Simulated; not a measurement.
## Electronic structure of SrMg$_{14}$BiO$_{16}$ in real space

Input file:

```
crystal:
  lattice:
    - [4.4724836323, 0.0, 0.0]
    - [0.0, 8.6817277656, 0.0]
    - [0.0, 0.0, 8.8693234817]
  atoms:
    - { symbol: Sr, position: [0.0, 0.0, 0.0] }
    - { symbol: Mg, position: [0.0, 0.5, 0.0] }
    - { symbol: Mg, position: [0.0, 0.5, 0.5] }
    - { symbol: Mg, position: [0.5, 0.0, 0.24494983] }
    - { symbol: Mg, position: [0.5, 0.0, 0.75505017] }
    - { symbol: Mg, position: [0.5, 0.5, 0.24897248] }
    - { symbol: Mg, position: [0.5, 0.5, 0.75102752] }
    - { symbol: Mg, position: [0.5, 0.26203341, 0.0] }
    - { symbol: Mg, position: [0.5, 0.26423585, 0.5] }
    - { symbol: Mg, position: [0.5, 0.73796659, 0.0] }
    - { symbol: Mg, position: [0.5, 0.73576415, 0.5] }
    - { symbol: Mg, position: [0.0, 0.26418457, 0.24695594] }
    - { symbol: Mg, position: [0.0, 0.26418457, 0.75304406] }
    - { symbol: Mg, position: [0.0, 0.73581543, 0.24695594] }
    - { symbol: Mg, position: [0.0, 0.73581543, 0.75304406] }
    - { symbol: Bi, position: [0.0, 0.0, 0.5] }
    - { symbol: O, position: [0.0, 0.27311387, 0.0] }
    - { symbol: O, position: [0.0, 0.27089525, 0.5] }
    - { symbol: O, position: [0.0, 0.72688613, 0.0] }
    - { symbol: O, position: [0.0, 0.72910475, 0.5] }
    - { symbol: O, position: [0.5, 0.24961139, 0.25062741] }
    - { symbol: O, position: [0.5, 0.24961139, 0.74937259] }
    - { symbol: O, position: [0.5, 0.75038861, 0.25062741] }
    - { symbol: O, position: [0.5, 0.75038861, 0.74937259] }
    - { symbol: O, position: [0.5, 0.0, 0.0] }
    - { symbol: O, position: [0.5, 0.0, 0.5] }
    - { symbol: O, position: [0.5, 0.5, 0.0] }
    - { symbol: O, position: [0.5, 0.5, 0.5] }
    - { symbol: O, position: [0.0, 0.0, 0.25076238] }
    - { symbol: O, position: [0.0, 0.0, 0.74923762] }
    - { symbol: O, position: [0.0, 0.5, 0.25171879] }
    - { symbol: O, position: [0.0, 0.5, 0.74828121] }
basis:
  ecutwfc: 420
kpoints:
  mp_grid: { grid: [8, 4, 4] }
hamiltonian:
  xc: lda
scf:
  occupations: { method: gaussian, width: 0.1 }
output:
  forces: true
  stress: true
  eigenvalues: true
  write_density: true
  write_potential: true
  elf: true
  volumetric_format: npy
```

Command:

```sh
dft run input.yaml --threads 4 --pin off --max-ram 7168MiB --backend cpu --events-out ev --progress --plain --runs-dir out
```

Below, planes, directions and counts refer to the conventional cell (a = 4.47 Å, b = 8.68 Å, c = 8.87 Å, α = 90.00°, β = 90.00°, γ = 90.00°).

Space group Pmmm; a structure from a database of computed crystals, not necessarily the ambient phase; changed on purpose from its base cell (functional LDA, strained and moved within the space group); computed pressure about −4 GPa in this cell; computed without spin polarisation.

Computed with DFT LDA, scalar-relativistic, plane waves, PAW.

In a PAW calculation such maps are meaningful between the atoms, not at the nuclei.

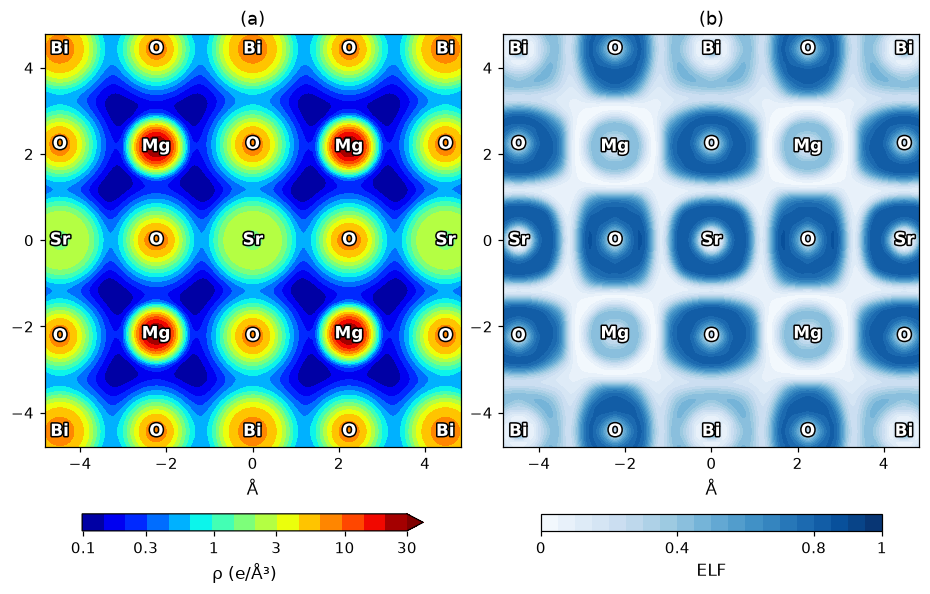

Figure 1. (a) valence charge density (pseudo); (b) ELF on the (010) plane of the conventional cell.

Question: What does the map show?

Answer:
- The section cuts through Sr, Mg, Bi and O sites.
- Bi–O (2.21 Å): the density is about 0.61 e/Å³ at the midpoint; the ELF peaks at about 0.85 in the valence shell of O, 0.6 Å from its nucleus, and drops to about 0.20 between the two atoms (no localised pair shows between them).
- Sr–O (2.22 Å): the density is about 0.5 e/Å³ at the midpoint; the ELF peaks at about 0.85 in the valence shell of O, 0.6 Å from its nucleus, and drops to about 0.15 between the two atoms (no localised pair shows between them).
- Mg–O (2.17 Å): ρ is about 0.3 e/Å³ halfway; the ELF peaks at about 0.80 in the valence shell of O, 0.7 Å from its nucleus, and is about 0.35 at the midpoint.
- Mg–O (2.24 Å): ρ at the midpoint is about 0.26 e/Å³; the ELF peaks at about 0.80 in the valence shell of O, 0.6 Å from its nucleus, and is about 0.35 at the midpoint.
- Mg–O (2.26 Å): ρ is about 0.24 e/Å³ halfway; the ELF peaks at about 0.85 in the valence shell of O, 0.6 Å from its nucleus, and is about 0.35 at the midpoint.
- Between the atoms the lowest density in this plane is 0.1 e/Å³.
- The features right at Sr and Bi lie inside the PAW spheres, where the map follows smoothed inner orbitals and isn't to be read closely.

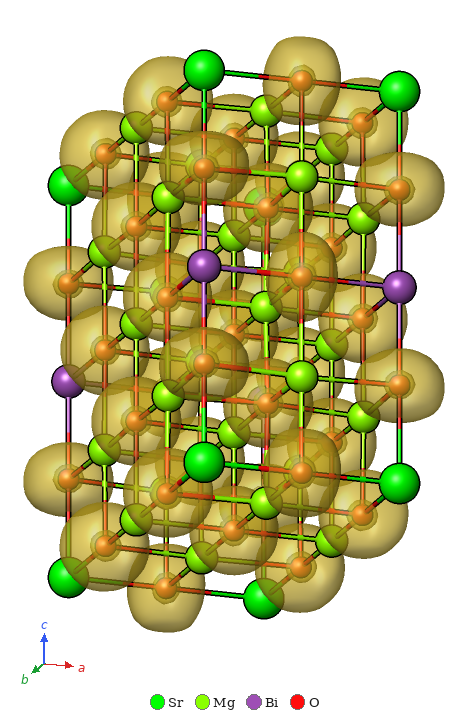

Figure 2. Isosurface of the ELF at 0.65 (yellow), seen at an oblique angle. Core shells and regions of very low density are left out. Sticks mark near contacts.

Question: Describe the localisation domains.

Answer: At this value the surface marks out 16 regions wrapped around O (the valence shell of each), counted in one cell of 32 atoms. Any copies at cell faces, edges or corners count once. Profiles from the grid: Mg–O (1.97 Å): the ELF peaks at about 0.85 in the valence shell of O, 0.7 Å from its nucleus, and is about 0.35 at the midpoint.

Question: Metal or insulator at this level of theory?

Answer: It has no gap at the Fermi level in this calculation.

Time and hardware: the LDA single point behind this (32 atoms in its input) needed 2.2 min of wall time on 4 threads of Arm Neoverse N1, with a peak memory of 2.4 GiB. The host was shared, and the program was a development build.
